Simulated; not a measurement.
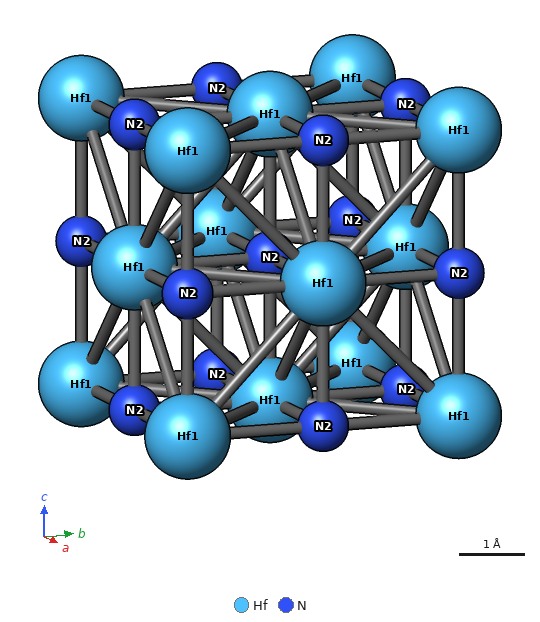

**Figure 1.** The structure as given in the input (ball-and-stick view of the cell 4 times as large as that of the calculation, set on its symmetry axes, seen slightly off an axis; atoms are numbered from 1 in the order of the input). Near neighbours in the crystal (not all of them lie inside the picture): Hf has 12 Hf at 3.19 Å and 6 N at 2.26 Å; N has 6 Hf at 2.26 Å.

## HfN: a changed input and its effect

System: HfN (Fm-3m, 2 atoms in the cell).
Method of run 1: Kohn-Sham DFT of a periodic cell, PBEsol, all-electron LAPW, scalar-relativistic, no spin polarisation.

The structure derives from an entry of the Crystallography Open Database. Text and figures count atoms from 1; the logs count them from 0 in places.

## Input file, run 1
```yaml
crystal:
  lattice:
    - [0.0, 2.256, 2.256]
    - [2.256, 0.0, 2.256]
    - [2.256, 2.256, 0.0]
  atoms:
    - { symbol: Hf, position: [0.0, 0.0, 0.0] }
    - { symbol: "N", position: [0.5, 0.5, 0.5] }
kpoints:
  mp_grid: { grid: [10, 10, 10] }
scf:
  occupations: { method: fermi_dirac, width: 0.05 }
hamiltonian:
  xc: pbesol
  pseudopotentials: { kind: all_electron, lapw: { basis_error: 0.001 } }
output:
  forces: true
  stress: true
relax:
  f_tol: 0.005
  max_steps: 60
  cell: {}
```

Launched with:
```bash
dft run input.yaml --threads 1 --pin off --max-ram 3072MiB --backend cpu --events-out ev --progress --plain --runs-dir out
```

Hardware: 1 thread of Intel Xeon (Granite Rapids), 16 GiB of memory available, shared host.

## Output, shortened to warnings, some set-up lines, iterations and results (run 1)
```
Basis set: ecut = 367.6711583364951 eV, 339 PW (Γ), exchange–correlation at level 2
Symmetry: 48 space group operations
k-points: 47 of 1000
Initial density: superposition of atomic densities (chi_scale 0.1, normalization cell, long waves kept (reshape's long-wave potential 0.00 eV rms))
[...]
SCF iter   1: F=—  HF=-411617.110473 eV  |F-HF|=—  |Δ(HF+E_count)|=         —  Δρ=1.24e-1  dr2=4.59e0  ethr=9.36e-3  ⟨swp⟩=2.0  Hψ=8780  notcnv=0
SCF iter   2: F=—  HF=-411616.260592 eV  |F-HF|=—  |Δ(HF+E_count)|=   8.50e-1  Δρ=7.84e-2  dr2=1.55e0  ethr=9.36e-3  ⟨swp⟩=3.0  Hψ=4223  notcnv=0
SCF iter   3: F=—  HF=-411615.302049 eV  |F-HF|=—  |Δ(HF+E_count)|=   9.59e-1  Δρ=1.45e-2  dr2=5.65e-2  ethr=1.15e-4  ⟨swp⟩=2.0  Hψ=7320  notcnv=0
SCF iter   4: F=—  HF=-411615.295851 eV  |F-HF|=—  |Δ(HF+E_count)|=         —  Δρ=1.51e-3  dr2=4.40e-4  ethr=1.15e-4  ⟨swp⟩=2.0  Hψ=4403  notcnv=0
SCF iter   5: F=—  HF=-411615.287184 eV  |F-HF|=—  |Δ(HF+E_count)|=   8.67e-3  Δρ=2.96e-3  dr2=2.75e-3  ethr=8.98e-7  ⟨swp⟩=3.0  Hψ=4630  notcnv=0
[... 19 lines ...]
relax step   3: F+E_penalty+E_count = -411615.28693292 eV  Δ(F+E_penalty+E_count) = -2.317e-4 eV  max|allowed force component| = 6.327e-31 eV/Å  Δτ_max = 0.0000 Å  P = -0.010 …
SCF iter   1: F=—  HF=-411615.286932 eV  |F-HF|=—  |Δ(HF+E_count)|=         —  Δρ=1.07e-5  dr2=2.63e-8  ethr=5.38e-11  ⟨swp⟩=3.1  Hψ=6761  notcnv=0
SCF iter   2: F=-411615.286933 eV  HF=-411615.286933 eV  |F-HF|=9.95e-9  |Δ(HF+E_count)|=   5.55e-7  Δρ=8.22e-6  dr2=1.68e-8  ethr=5.36e-11  ⟨swp⟩=2.0  Hψ=4199  notcnv=0
SCF 4 converged in 2 iterations: F = -411615.286933 eV  dr2 = 1.68e-8
relax step   4: F+E_penalty+E_count = -411615.28693287 eV  Δ(F+E_penalty+E_count) = +5.064e-8 eV  max|allowed force component| = 8.217e-31 eV/Å  Δτ_max = 0.0000 Å  P = -0.011 …
basis re-selected at this cell: Δ(F+E_penalty+E_count) = +5.064e-8 eV, ΔP = -0.000 GPa vs the last step (what re-selecting the basis moved, after the strain that the cell walked since its last selection, with what the two solves' SCF thresholds leave and, on support functions, any second-order …
SCF converged after 2 iterations
Free energy (F): -411615.286933 eV
Harris-Foulkes:  -411615.286933 eV  (|F-HF|=9.95e-9)
Internal energy: -411615.280663 eV  (E = F + TS)
E sigma→0 (E₀):  -411615.283798 eV
Entropy (-TS):   -0.006270 eV (-3.135 meV/atom)
Fermi energy:    24.357647 eV
--- Per-component energies (eV) ---
  E_band       = -4376.646633
  E_kinetic    = 457785.329850
  E_xc         = -8475.450406
  E_electrostatic = -860925.160107  (all electrons and nuclei)
  E_smearing   = -0.006270  (= −TS)
  E_closure    = 0.000000  (closes the sum)
  E_atoms      = -411595.030029  (free atoms, spherical and without spin; not in F)
  Σ components = -411615.286933   (vs F -411615.286933, Δ=0.00e0)
  Basis errors (estimates in eV, not in F): energy 3.4e-4 per atom: plane waves 3.2e-4 (1.8e-4 summed), levels above the bands 2.5e-21, relativity 3.8e-8, radial functions 2.1e-5, core shells 1.2e-6; eigenvalues (radial functions only) 3.4e-6; not estimated: angular momenta, meshes, grids; target …
--- Forces (eV/Å), atoms counted from 1 ---
  atom   1  Hf     0.00000000     0.00000000    -0.00000000
  atom   2  N      0.00000000     0.00000000     0.00000000
  max |Σ_I F_I| component: 1.68e-30 eV/Å
--- Stress (GPa, compression-positive) ---
       -0.010771      -0.000000      -0.000000
       -0.000000      -0.010771      -0.000000
       -0.000000      -0.000000      -0.010771
  P = ⅓ Tr σ = -0.0108 GPa (-0.108 kbar)
--- Relaxed structure (3 steps of the walk, 3 accepted, 1 SCFs on fresh bases) ---
  F+E_penalty+E_count = -411615.28693287 eV   max|allowed force component| = 8.217e-31 eV/Å   (the final SCF, on the basis selected at the relaxed cell)
  cell:  # Å, volume = 22.8118 Å³
    - [6.496599341941878e-34, 2.2510062429645687, 2.2510062429645687]
    - [2.2510062429645687, 7.0061365452314365e-34, 2.2510062429645687]
    - [2.2510062429645687, 2.2510062429645687, 1.5286116098686772e-34]
  atoms:
    - { symbol: Hf, position: [-7.225260785186363e-37, 7.78105007635605e-37, 9.448417949864358e-37] }
[...]
```

For run 2 the input was changed thus:
```diff
-  xc: pbesol
+  xc: rpbe
+  dispersion: d4
-  f_tol: 0.005
+  f_tol: 0.01
```

Predict how the results change.

The total energies belong to different models, so their difference says nothing on which is more stable or more accurate. The volume per atom goes from 11.41 to 11.53 Å³. The functional changes from PBEsol to RPBE. The SCF takes 19 iterations over all geometry steps against 21.

## Output, shortened to warnings, some set-up lines, iterations and results (run 2)
```
Basis set: ecut = 367.78160963400234 eV, 339 PW (Γ), exchange–correlation at level 2
Symmetry: 48 space group operations
k-points: 47 of 1000
Initial density: superposition of atomic densities (chi_scale 0.1, normalization cell, long waves kept (reshape's long-wave potential 0.00 eV rms))
[...]
SCF iter   1: F=—  HF=-411760.492471 eV  |F-HF|=—  |Δ(HF+E_count)|=         —  Δρ=1.29e-1  dr2=4.94e0  ethr=1.01e-2  ⟨swp⟩=2.0  Hψ=8770  notcnv=0
SCF iter   2: F=—  HF=-411759.527146 eV  |F-HF|=—  |Δ(HF+E_count)|=   9.65e-1  Δρ=7.88e-2  dr2=1.56e0  ethr=1.01e-2  ⟨swp⟩=3.0  Hψ=4220  notcnv=0
SCF iter   3: F=—  HF=-411758.553559 eV  |F-HF|=—  |Δ(HF+E_count)|=   9.74e-1  Δρ=1.51e-2  dr2=6.20e-2  ethr=1.26e-4  ⟨swp⟩=2.0  Hψ=7299  notcnv=0
SCF iter   4: F=—  HF=-411758.554970 eV  |F-HF|=—  |Δ(HF+E_count)|=         —  Δρ=1.70e-3  dr2=4.21e-4  ethr=1.26e-4  ⟨swp⟩=2.0  Hψ=4386  notcnv=0
SCF iter   5: F=—  HF=-411758.546490 eV  |F-HF|=—  |Δ(HF+E_count)|=   8.48e-3  Δρ=3.23e-3  dr2=3.27e-3  ethr=8.59e-7  ⟨swp⟩=3.0  Hψ=4674  notcnv=0
[... 17 lines ...]
relax step   3: F+E_penalty+E_count = -411758.54546410 eV  Δ(F+E_penalty+E_count) = -4.906e-5 eV  max|allowed force component| = 8.053e-31 eV/Å  Δτ_max = 0.0000 Å  P = -0.004 …
SCF iter   1: F=—  HF=-411758.545463 eV  |F-HF|=—  |Δ(HF+E_count)|=         —  Δρ=1.69e-5  dr2=5.89e-8  ethr=1.20e-10  ⟨swp⟩=3.0  Hψ=6942  notcnv=0
SCF iter   2: F=-411758.545464 eV  HF=-411758.545464 eV  |F-HF|=3.52e-8  |Δ(HF+E_count)|=   1.60e-6  Δρ=1.31e-5  dr2=4.49e-8  ethr=1.20e-10  ⟨swp⟩=3.0  Hψ=4454  notcnv=0
SCF 4 converged in 2 iterations: F = -411758.545464 eV  dr2 = 4.49e-8
relax step   4: F+E_penalty+E_count = -411758.54546427 eV  Δ(F+E_penalty+E_count) = -1.646e-7 eV  max|allowed force component| = 1.906e-30 eV/Å  Δτ_max = 0.0000 Å  P = -0.002 …
basis re-selected at this cell: Δ(F+E_penalty+E_count) = -1.646e-7 eV, ΔP = +0.002 GPa vs the last step (what re-selecting the basis moved, after the strain that the cell walked since its last selection, with what the two solves' SCF thresholds leave and, on support functions, any second-order …
SCF converged after 2 iterations
Free energy (F): -411758.545464 eV
Harris-Foulkes:  -411758.545464 eV  (|F-HF|=3.52e-8)
Internal energy: -411758.539006 eV  (E = F + TS)
E sigma→0 (E₀):  -411758.542235 eV
Entropy (-TS):   -0.006458 eV (-3.229 meV/atom)
Fermi energy:    24.428196 eV
--- Per-component energies (eV) ---
  E_band       = -4389.165207
  E_kinetic    = 457993.767796
  E_xc         = -8619.576765
  E_electrostatic = -861131.644808  (all electrons and nuclei)
  E_disp       = -1.085229  (pairwise vdW)
  E_smearing   = -0.006458  (= −TS)
  E_closure    = 0.000000  (closes the sum)
  E_atoms      = -411739.420992  (free atoms, spherical and without spin; not in F)
  Σ components = -411758.545464   (vs F -411758.545464, Δ=0.00e0)
  Basis errors (estimates in eV, not in F): energy 3.5e-4 per atom: plane waves 3.1e-4 (1.8e-4 summed), levels above the bands 2.5e-21, relativity 6.7e-8, radial functions 4.0e-5, core shells 1.0e-6; eigenvalues (radial functions only) 3.3e-6; not estimated: angular momenta, meshes, grids; target …
--- Forces (eV/Å), atoms counted from 1 ---
  atom   1  Hf    -0.00000000    -0.00000000     0.00000000
  atom   2  N      0.00000000    -0.00000000    -0.00000000
  max |Σ_I F_I| component: 2.50e-30 eV/Å
--- Stress (GPa, compression-positive) ---
       -0.002038      -0.000000      -0.000000
       -0.000000      -0.002038      -0.000000
       -0.000000      -0.000000      -0.002038
  P = ⅓ Tr σ = -0.0020 GPa (-0.020 kbar)
--- Relaxed structure (3 steps of the walk, 3 accepted, 1 SCFs on fresh bases) ---
  F+E_penalty+E_count = -411758.54546427 eV   max|allowed force component| = 1.906e-30 eV/Å   (the final SCF, on the basis selected at the relaxed cell)
  cell:  # Å, volume = 23.0533 Å³
    - [9.681206862501621e-34, 2.258920652049198, 2.258920652049198]
    - [2.258920652049198, -4.0762976263164716e-34, 2.258920652049198]
    - [2.258920652049198, 2.258920652049198, -6.623983642764267e-34]
  atoms:
[...]
```

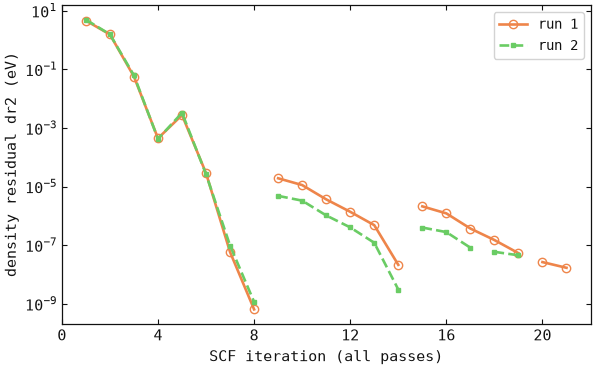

**Figure 2.** Convergence of the two runs: density residual dr2 against the SCF iteration. A break in a curve parts two SCF passes. Run 1 takes 21 iterations in all, and run 2 takes 19.

## The two runs side by side

| quantity | run 1 | run 2 |
| --- | --- | --- |
| outcome | converged | converged |
| free energy per atom (eV) | −205807.6435 | −205879.2727 |
| energy per atom, smearing taken to zero (eV) | −205807.6419 | −205879.2711 |
| pressure (GPa) | −0.01 | 0.00 |
| volume per atom (Å³) | 11.41 | 11.53 |
| largest force (eV/Å) | 0.000 | 0.000 |
| SCF iterations | 21 | 19 |
| irreducible k-points | 47 | 47 |
| wall time (shared host) | 21 s | 21 s |

For both runs: Spin–orbit coupling is left out, which matters for Hf. The cell holds an odd number of electrons but the run has no spin polarisation.
